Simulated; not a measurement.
A series of calculations on W₃N₄

Part 1: Relaxation

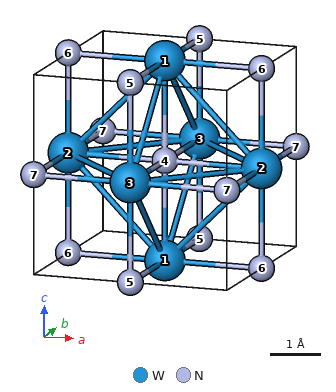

This is the input geometry for a relaxation of solid W3N4 (set up in Pm-3m) (coarse preliminary run). The picture is a ball-and-stick view of the cell of the calculation, seen slightly off an axis.

Theory: DFT PBE, scalar-relativistic, plane waves, PAW.

Input file:
```yaml
crystal:
  lattice:
    - [4.122, 0.0, 0.0]
    - [0.0, 4.122, 0.0]
    - [0.0, 0.0, 4.122]
  atoms:
    - { symbol: W, position: [0.5, 0.5, 0.0] }
    - { symbol: W, position: [0.0, 0.5, 0.5] }
    - { symbol: W, position: [0.5, 0.0, 0.5] }
    - { symbol: "N", position: [0.5, 0.5, 0.5] }
    - { symbol: "N", position: [0.5, 0.0, 0.0] }
    - { symbol: "N", position: [0.0, 0.5, 0.0] }
    - { symbol: "N", position: [0.0, 0.0, 0.5] }
basis:
  ecutwfc: 420
kpoints:
  mp_grid: { grid: [6, 6, 6] }
hamiltonian:
  xc: pbe
scf:
  occupations: { method: gaussian, width: 0.1 }
output:
  forces: true
  stress: true
  eigenvalues: true
relax:
  adjacent_minimum: "off"
  f_tol: 0.05
  max_steps: 80
  cell: { stress_tol: 0.5 }
```

Launched with:
```bash
dft run input.yaml --threads 2 --pin off --max-ram 5120MiB --backend cpu --events-out ev --progress --plain --runs-dir out
```

Where does the relaxation end?

No atom moves by more than 0.005 Å relative to the cell. Cell: a = b = c 4.122 → 4.217 Å (+2.3 %). Volume +7.1 %. Near-neighbour distances that change, for instance: W1–W2 2.915 → 2.982 Å, W1–N4 2.061 → 2.109 Å. The space group stays Pm-3m (No. 221). After 2 accepted moves (3 points after the start) the energy has fallen by 0.402 eV per cell of the calculation. All forces vanish by symmetry, so only the cell relaxes. Pressure: 27.57 GPa at the start and 0.00 GPa at the end. At 1 point the geometry stayed and the basis and grid were re-selected for the new cell (energy shift of 23.2 meV per cell of the calculation at most each time). The run took 11 s on 2 threads of Intel(R) Xeon(R) Platinum 8259CL CPU @ 2.50GHz (Skylake/Cascade Lake), on a shared host, peak memory 0.44 GiB.

The end point in the same view:

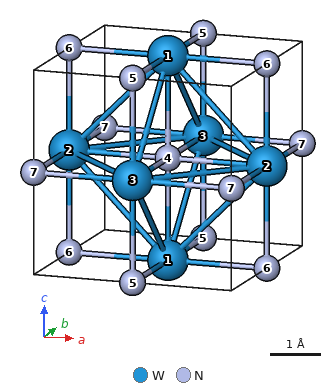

Part 2: A change

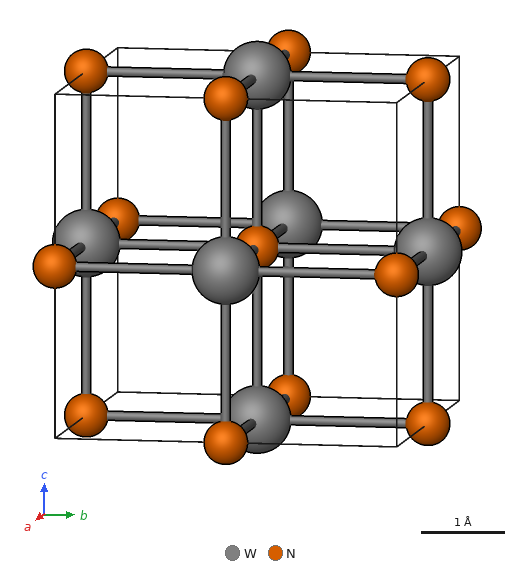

The starting point is solid W₃N₄ (set up in Pm-3m). The picture is a ball-and-stick view of the cell of the calculation, seen slightly off an axis.

Method: DFT PBE, scalar-relativistic, plane waves, PAW. (plane-wave cutoff 420 eV; k-point mesh 8 × 8 × 8; occupations gaussian; smearing width 0.1 eV; no spin polarisation)

Now this is done to it. Biaxial strain in the a–b plane, +2.0 %, is applied. The c axis and the atoms are relaxed.

### What is the effect?

It costs 17.8 meV per atom. Pressure: 0.0 GPa before, −8.9 GPa after. The principal stresses (compression positive) are 0.0 GPa along c and −13.3 GPa across it. The drawn cell changes as follows: a = b 4.216 → 4.300 Å (+2.0 %), c 4.216 → 4.173 Å (−1.0 %); the volume changes by +3.0 %. The atoms keep their places relative to the cell (all moves are under 0.005 Å). Near-neighbour distances before and after: N–W 2.108 → 2.086 to 2.150 Å. The space group (tolerance 0.01 Å) goes from Pm-3m (No. 221) to P4/mmm (No. 123).

Drawn alike, the variant:

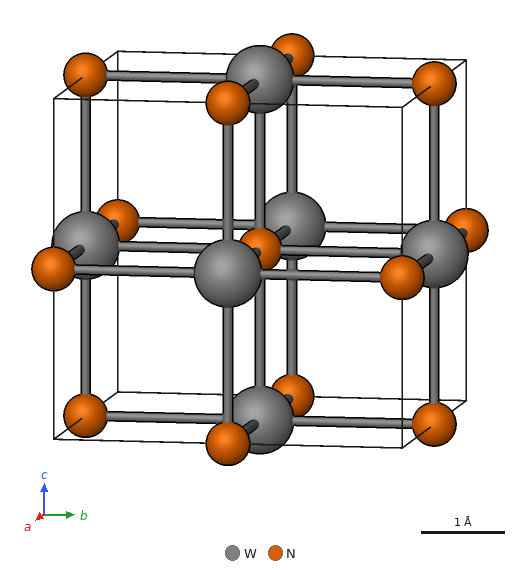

Part 3: Series

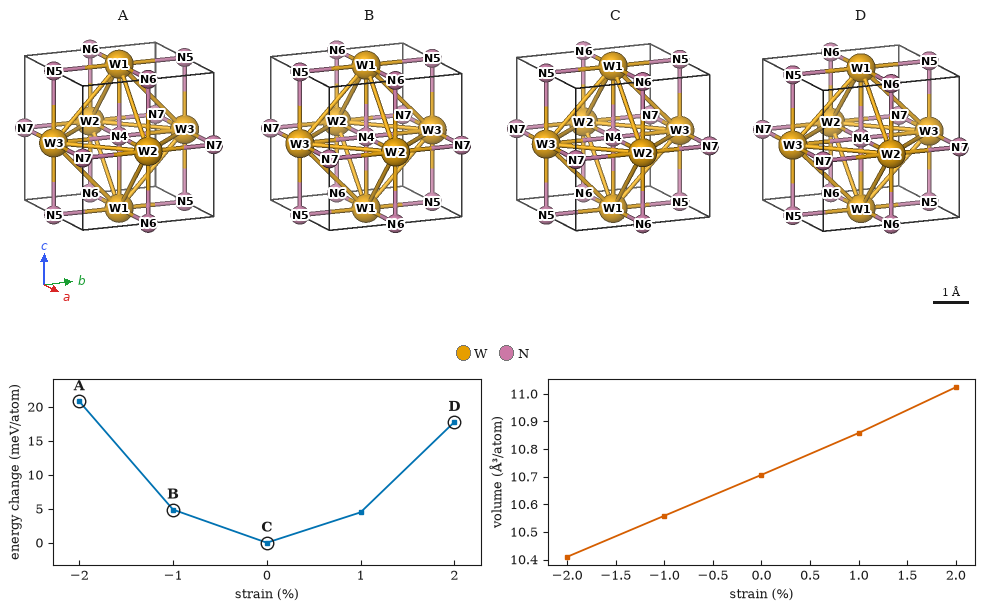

Members of a series of calculations on solid W3N4 (set up in Pm-3m), marked on the first curve. A ball-and-stick model of the cell of the calculation, seen slightly off an axis.

Computed with DFT PBE, scalar-relativistic, plane waves, PAW. Set-up: plane-wave cutoff 420 eV; k-point mesh 8 × 8 × 8; occupations gaussian; smearing width 0.1 eV; no spin polarisation.

Which kind of strain is it, and how does the structure respond?

Biaxial strain in the a–b plane, c and atoms relaxed. A (strain −2.0 %): energy change 20.8 meV/atom, volume 10.41 Å³ per atom. B (strain −1.0 %): energy change 4.9 meV/atom, volume 10.56 Å³ per atom. C (strain 0.0 %): energy change 0.0 meV/atom, volume 10.71 Å³ per atom. D (strain 2.0 %): energy change 17.8 meV/atom, volume 11.02 Å³ per atom. The rest compares A with D. The drawn cell changes as follows: a = b 4.132 → 4.300 Å (+4.1 %), c 4.268 → 4.173 Å (−2.2 %); the volume changes by +5.9 %. Near-neighbour distances before and after: W–W 2.922 → 3.041 Å, N–W 2.066 → 2.150 Å, N–W 2.134 → 2.086 Å.
